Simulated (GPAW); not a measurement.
# TiO (P-62m) in GPAW: further runs

Runs on TiO. Level: RPBE. Tasks: single point.

Everything below comes from runs of GPAW 26.7.0. Logs are shortened: lines on timing, memory, paths and dates and some standing lists are left out, and cuts for length are marked. The log counts tension as positive stress, the text compression.

**1. Starting point**

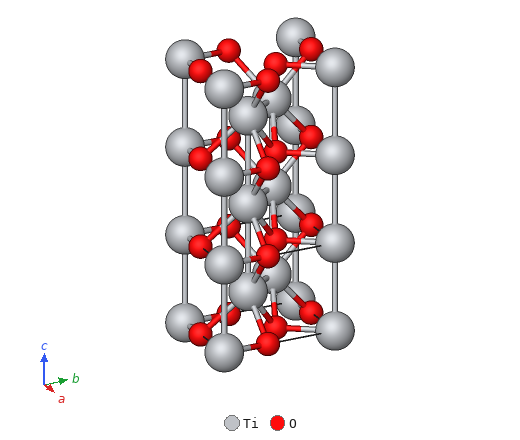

The structure, seen slightly off an axis (titanium light grey, oxygen red).

The cell comes from a database or a generator and needn't be the stable form of this composition.

**2. Single point, RPBE**

run.py

```python
from ase.dft.bandgap import bandgap
from ase.io import read, write
from ase.units import Bohr, GPa
from gpaw import GPAW, PW
from gpaw.elf import elf_from_dft_calculation

atoms = read('TiO.xyz')

calc = GPAW(mode=PW(800),
            xc='RPBE',
            kpts={'size': (6, 6, 9), 'gamma': True},
            occupations={'name': 'methfessel-paxton', 'order': 0, 'width': 0.1},
            nbands=49,
            convergence={'density': 1e-05, 'energy': 1e-05},
            maxiter=150,
            txt='gpaw.txt')
atoms.calc = calc
energy = atoms.get_potential_energy()
forces = atoms.get_forces()
stress = atoms.get_stress()
calc.write('gs.gpw')
write('result.traj', atoms)
print(f'Energy: {energy:.6f} eV')
print('Forces (eV/A):')
print(forces.round(4))
print('Stress (GPa):', (stress / GPa).round(3))
print('Fermi level:', round(calc.get_fermi_level(), 4), 'eV')
print(f'Gap: {bandgap(calc)[0]:.4f} eV, direct: {bandgap(calc, direct=True)[0]:.4f} eV')

# fields on the real-space grid
write('density.cube', atoms, data=calc.get_pseudo_density() * Bohr**3)
write('potential.cube', atoms, data=calc.get_electrostatic_potential())
write('elf.cube', atoms, data=elf_from_dft_calculation(calc).data)
```

TiO.xyz

```xyz
6
Lattice="4.9890877720 0.0000000000 0.0000000000 -2.4945438860 4.3206767523 0.0000000000 0.0000000000 0.0000000000 2.8733134400" Properties=species:S:1:pos:R:3 pbc="T T T"
Ti     0.0000000000      0.0000000000      0.0000000000
Ti    -0.0000000002      2.8804511683      1.4366567200
Ti     2.4945438862      1.4402255840      1.4366567200
O     -0.9839497862      1.7042510219      0.0000000000
O      1.9678995725      0.0000000000      0.0000000000
O      1.5105940998      2.6164257304      0.0000000000
```

Potentials or basis: the program's PAW data sets (release 1.2.1) made for this functional, pw.

On the command line:

```console
$ OMP_NUM_THREADS=1 python run.py
```

gpaw.txt:

```text
__  _  _
 | _ |_)|_||  |
 |__||  | ||/\| - 26.7.0

Input parameters:
  mode=PW(ecut=800.0),
  convergence={'density': 1e-05, 'energy': 1e-05},
  kpts=MonkhorstPack(size=(6, 6, 9), gamma=True),
  maxiter=150,
  nbands=49,
  occupations=Occupations(name='methfessel-paxton', order=0, width=0.1),
  xc=XC(name='RPBE')

Diagonalizing LCAO Hamiltonian
Converting LCAO to pw mode

           Ti
                Ti
        O      O
         Ti   O

Atoms  # Å, Bohr magnetons
|   | symbol |         x |        y |        z |    initial magnetic moments |
|---|--------|-----------|----------|----------|-----------------------------|
| 0 |     Ti |  0.000000 | 0.000000 | 0.000000 | ( 0.0000,  0.0000,  0.0000) |
| 1 |     Ti | -0.000000 | 2.880451 | 1.436657 | ( 0.0000,  0.0000,  0.0000) |
| 2 |     Ti |  2.494544 | 1.440226 | 1.436657 | ( 0.0000,  0.0000,  0.0000) |
| 3 |      O | -0.983950 | 1.704251 | 0.000000 | ( 0.0000,  0.0000,  0.0000) |
| 4 |      O |  1.967900 | 0.000000 | 0.000000 | ( 0.0000,  0.0000,  0.0000) |
| 5 |      O |  1.510594 | 2.616426 | 0.000000 | ( 0.0000,  0.0000,  0.0000) |

Unit cell  # Å
| periodic |         x |        y |        z |  lengths |     angles |
|----------|-----------|----------|----------|----------|------------|
|      yes |  4.989088 | 0.000000 | 0.000000 | 4.989088 |  90.000000 |
|      yes | -2.494544 | 4.320677 | 0.000000 | 4.989088 |  90.000000 |
|      yes |  0.000000 | 0.000000 | 2.873313 | 2.873313 | 120.000000 |

Number of symmetries: 12
Symmetry operations  # r_c * U_cc + t_c -> r_c
|    | kind |            matrix            |
|----|------|------------------------------|
|  0 |  E   |  1, 0, 0,  0, 1, 0,  0, 0, 1 |
|  1 |  σ   |  1, 0, 0,  0, 1, 0,  0, 0,-1 |
|  2 |  σ   |  1, 0, 0, -1,-1, 0,  0, 0, 1 |
|  3 |  C2  |  1, 0, 0, -1,-1, 0,  0, 0,-1 |
|  4 |  σ   |  0, 1, 0,  1, 0, 0,  0, 0, 1 |
|  5 |  C2  |  0, 1, 0,  1, 0, 0,  0, 0,-1 |
|  6 |  C3  |  0, 1, 0, -1,-1, 0,  0, 0, 1 |
|  7 |  S3  |  0, 1, 0, -1,-1, 0,  0, 0,-1 |
|  8 |  C3  | -1,-1, 0,  1, 0, 0,  0, 0, 1 |
|  9 |  S3  | -1,-1, 0,  1, 0, 0,  0, 0,-1 |
| 10 |  σ   | -1,-1, 0,  0, 1, 0,  0, 0, 1 |
| 11 |  C2  | -1,-1, 0,  0, 1, 0,  0, 0,-1 |

BZ-sampling:
  Number of BZ points: 324
  Number of IBZ points: 35

  Monkhorst-Pack size: [6, 6, 9]
  Monkhorst-Pack shift: [0.08333333333333333, 0.08333333333333333, 0.0]

K-points  # in reciprocal-cell coordinates
|     |                                coordinates |     weight |
|-----|--------------------------------------------|------------|
|   0 | (  0.00000000,   0.00000000,   0.00000000) | 0.00308642 |
|   1 | (  0.00000000,   0.00000000,   0.11111111) | 0.00617284 |
|   2 | (  0.00000000,   0.00000000,   0.22222222) | 0.00617284 |
|   3 | (  0.00000000,   0.00000000,   0.33333333) | 0.00617284 |
|   4 | (  0.00000000,   0.00000000,   0.44444444) | 0.00617284 |
|   5 | (  0.16666667,   0.00000000,   0.00000000) | 0.01851852 |
|   6 | (  0.16666667,   0.00000000,   0.11111111) | 0.03703704 |
|   7 | (  0.16666667,   0.00000000,   0.22222222) | 0.03703704 |
|   8 | (  0.16666667,   0.00000000,   0.33333333) | 0.03703704 |
|   9 | (  0.16666667,   0.00000000,   0.44444444) | 0.03703704 |
| ... |                                            |            |
|  34 | (  0.50000000,   0.50000000,   0.44444444) | 0.01851852 |

Plane wave coefficients: 3206
Cutoff: 800.0 eV

Spin-components: 1 (collinear spins)
Bands:           49
Projectors:      33
Spin-degeneracy: 2
Datatype:        complex128

Parallelization:
  kpt:    1
  domain: 1
  band:   1

Density:
  Valence electrons: 54.0
  Components: 1
  Grid points: [35 35 20]
  Charge: 0.0  # |e|

Potential:
  Grid points: [35 35 20]

species:
  Ti:
    name:    Titanium
    Z:       22.0
    valence: 12
    core:    10
    charge:  0.0  # [|e|]
    compensation charges:
      type: gauss
      rc: 0.38  # [Å]
      lmax: 2
    cutoffs:
      filter: 2.23  # [Å]
      core: 1.02  # [Å]
    projectors
    | kind |    occ | energy [eV] | rcut [Å] |
    |------|--------|-------------|----------|
    |   3s |  2.000 |     -62.726 |    1.270 |
    |   4s |  2.000 |      -4.420 |    1.270 |
    |   3p |  6.000 |     -38.898 |    1.058 |
    |   4p |  0.000 |      -1.472 |    1.058 |
    |   3d |  2.000 |      -4.207 |    1.058 |
    |    d |        |      23.004 |    1.058 |

    Using partial waves for Ti as LCAO basis

  O:
    name:    Oxygen
    Z:       8.0
    valence: 6
    core:    2
    charge:  0.0  # [|e|]
    compensation charges:
      type: gauss
      rc: 0.21  # [Å]
      lmax: 2
    cutoffs:
      filter: 1.17  # [Å]
      core: 0.83  # [Å]
    projectors
    | kind |    occ | energy [eV] | rcut [Å] |
    |------|--------|-------------|----------|
    |   2s |  2.000 |     -24.041 |    0.688 |
    |   2p |  4.000 |      -8.984 |    0.598 |
    |    s |        |       3.170 |    0.688 |
    |    p |        |      18.228 |    0.598 |
    |    d |        |       0.000 |    0.619 |

    Using partial waves for O as LCAO basis

Reference energy: -75815.298292  # eV

eigensolver:
  PPCG
  Converge bands: occupied
  niter=2

density mixing:
  MSR1-Mixer
  Pratt-step length: 0.05
  Maximum mixing coefficient: 0.75
  Old densities: 10
  SVD Regularization: 0.005
  Good broyden scale: 1.0
  Trust region scale: 1.0
  Backstep threshold: 4.0
  History deletion threshold: 6.0
  Fourier metric: weight=20.0, sigma=0.015

occupation numbers:
  Methfessel-Paxton:
    width: 0.1000  # eV
    order: 0

poisson solver:
  ecut: 6400.0  # eV

xc functional:
  name: RPBE with 2 nearest neighbor stencil

convergence criteria:
[... 6 lines left out ...]
|iter     | |      energy | eigst |  dens |
|---------|-|-------------|-------|-------|
|iter:   1| |  -51.988408 | +0.26 |       |
|iter:   2| |  -50.729520 | -1.67 | -1.02 |
|iter:   3| |  -48.795637 | -0.71 | -1.08 |
|iter:   4| |  -48.969006 | -1.62 | -1.36 |
|iter:   5| |  -48.118200 | -2.04 | -1.31 |
|iter:   6| |  -48.162790 | -2.71 | -1.77 |
|iter:   7| |  -48.165653 | -3.06 | -2.08 |
|iter:   8| |  -48.165729 | -4.53 | -2.92 |
|iter:   9| |  -48.165779c| -5.53 | -3.40 |
|iter:  10| |  -48.165782c| -6.78 | -4.01 |
|iter:  11| |  -48.165782c| -7.95c| -4.63 |
|iter:  12| |  -48.165782c| -8.33c| -5.26c|

Converged in 12 steps
Energy contributions relative to reference atoms: (reference = -75815.298292)

Energy contributions:
  Kinetic:          61.203431
  Coulomb:         -63.160869
  Zero:              0.767302
  External:          0.000000
  Xc:              -46.974221
  Entropy:          -0.002849
  Spinorbit:         0.000000
  ----------------------------
  Free energy:     -48.167207
  Extrapolated:    -48.165782

dipole moment: (-14.924187, -25.849450, -33.312969)  # |e|*Ang

Fermi level: 11.490
Eigenvalues  # (at kpt = [0.000, 0.000, 0.000])
| band index |      eig [eV] | occ [0-2] |
|------------|---------------|-----------|
|          0 |       -46.972 |     2.000 |
|        ... |               |           |
|         20 |         4.942 |     2.000 |
|         21 |         5.622 |     2.000 |
|         22 |         5.622 |     2.000 |
|         23 |         5.935 |     2.000 |
|         24 |         8.049 |     2.000 |
|         25 |        10.644 |     2.000 |
[... 8 lines left out ...]
|         34 |        13.217 |     0.000 |
|         35 |        13.440 |     0.000 |
|        ... |               |           |
|         48 |        28.823 |     0.000 |

No gap
No difference between direct/indirect transitions

Forces  # eV/Ang
|        x |        y |       z |
|----------|----------|---------|
|  0.00000 |  0.00000 | 0.00000 |  # Ti   0
|  0.00000 | -0.00000 | 0.00000 |  # Ti   1
|  0.00000 |  0.00000 | 0.00000 |  # Ti   2
| -0.02482 |  0.04300 | 0.00000 |  # O    3
|  0.04965 | -0.00000 | 0.00000 |  # O    4
| -0.02482 | -0.04300 | 0.00000 |  # O    5

Stress tensor  # eV/Ang^3
|         x |         y |         z |
|-----------|-----------|-----------|
| -0.056851 |  0.000000 |  0.000000 |
|  0.000000 | -0.056851 |  0.000000 |
|  0.000000 |  0.000000 | -0.051904 |

# Writing to gs.gpw (mode='')
```

It took 2 min on 1 thread of Arm Neoverse V2, shared host; peak memory 0.3 GiB.

Results:

* Free energy: -48.1672 eV
* Pressure: 8.8 GPa
* Largest force: 0.050 eV/Å
* Band gap on the k mesh: none (metal or under the smearing width)

Forces on the atoms (eV/Å):
```
Ti   0.000  0.000  0.000
Ti   0.000  0.000  0.000
Ti   0.000  0.000  0.000
O   -0.025  0.043  0.000
O    0.050  0.000  0.000
O   -0.025 -0.043  0.000
```

Stress tensor (GPa, compression positive):
```
9.11 0.00 0.00
0.00 9.11 0.00
0.00 0.00 8.32
```

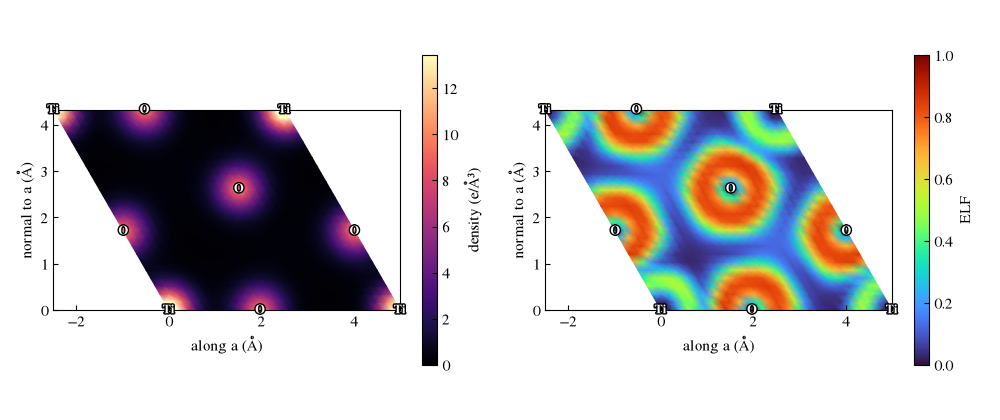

Density (left) and ELF (right) in the ab plane at z = 0.000 (fractional), which holds Ti and O. Only atoms in the plane are labelled; the density scale stops at 13.44 e/Å³. Both are smooth PAW fields of the valence electrons: close to the nuclei they are not physical.

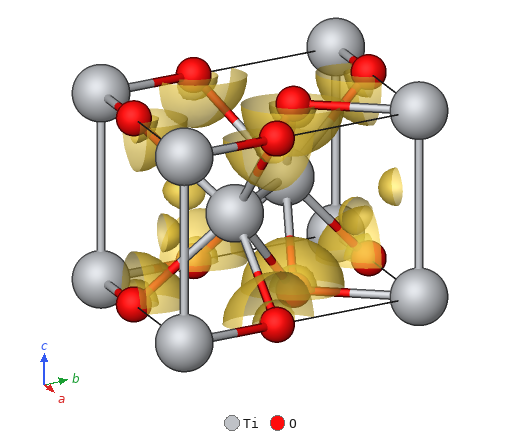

Surface of ELF = 0.73, just under the lower of the main maxima, in one cell; it is cut at the cell's faces.

The highest ELF values outside the cores: 0.87 in the shell around O, 0.6 Å from O; 0.79 between the atoms, 1.8 Å from Ti.

Caveat: semilocal functionals often make such compounds metallic where correlation or magnetic order opens a gap, which also shifts bond lengths.

(Part 1 of 2 ends here.)
